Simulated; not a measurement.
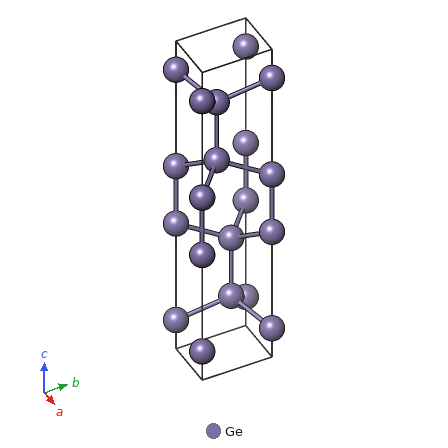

System: Ge, space group P6_3/mmc (No. 194). The picture shows the cell.

Starting cell:
```yaml
crystal:
  lattice:
    - [4.00416, 0.00000, 0.00000]
    - [-2.00208, 3.46771, 0.00000]
    - [0.00000, 0.00000, 13.14505]
  atoms:
    - { symbol: Ge, position: [0.00000, 0.00000, 0.40681] }
    - { symbol: Ge, position: [0.00000, 0.00000, 0.59319] }
    - { symbol: Ge, position: [0.00000, 0.00000, 0.90681] }
    - { symbol: Ge, position: [0.00000, 0.00000, 0.09319] }
    - { symbol: Ge, position: [0.33333, 0.66667, 0.34414] }
    - { symbol: Ge, position: [0.66667, 0.33333, 0.65586] }
    - { symbol: Ge, position: [0.66667, 0.33333, 0.84414] }
    - { symbol: Ge, position: [0.33333, 0.66667, 0.15586] }
```

How it was computed, with an electronic-structure code: one atom of a crystal moved along a line, all else fixed, by plane-wave density functional theory with PAW datasets, free energies less that of the undisturbed cell; scalar-relativistic. Level: PBEsol, no spin polarisation.

- wave cutoff: 420 eV
- k mesh: 12×12×4
- occupations: Gaussian
- smearing width: 0.15 eV
- k shift: (0, 0, 0) (mesh steps)
- start: relaxed
- moved atom: 5
- direction: (0, −0.942, 0.3357) (Cartesian unit vector)

Describe the result: the energy change against displacement. The displacement takes the values −0.2000, −0.0667, 0.0000, 0.1333 Å.

The energy rises on both sides of the starting structure, which is therefore the lowest of these points. The energy change is 0.1751 eV/cell at displacement −0.2000 Å and 0.1094 eV/cell at 0.1333 Å; the lowest computed point is at displacement 0.0000 Å (0.0000 eV/cell), and no other minimum shows.

| displacement (Å) | energy change (eV/cell) |
| --- | --- |
| −0.2000 | 0.1751 |
| −0.0667 | 0.0226 |
| 0.0000 | 0.0000 |
| 0.1333 | 0.1094 |

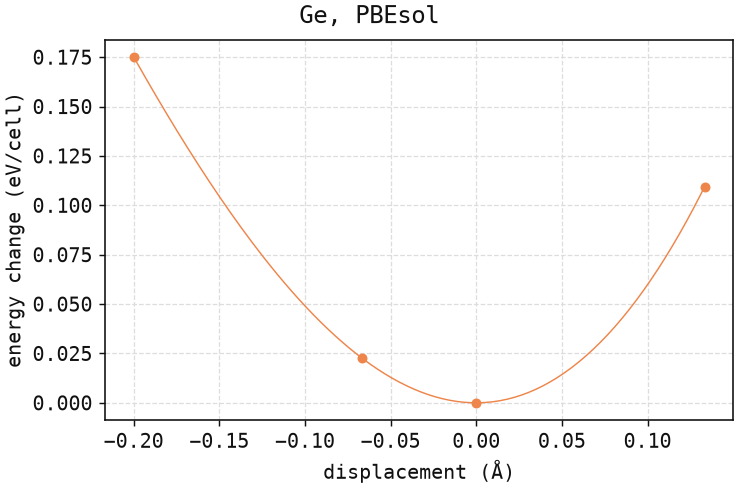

Run times: 4 of the runs behind this (PBEsol single point; inputs of 8 atoms) took 59 to 93 s of wall time each, on 2 threads of Arm Neoverse V2 or Intel Xeon at 2.5 GHz (Skylake/Cascade Lake). Launch command: `dft run input.yaml --threads 2 --pin off --max-ram 5120MiB --backend cpu --events-out ev --progress --plain --runs-dir out`. The hosts were shared, so the times are rough. The program was a development build.
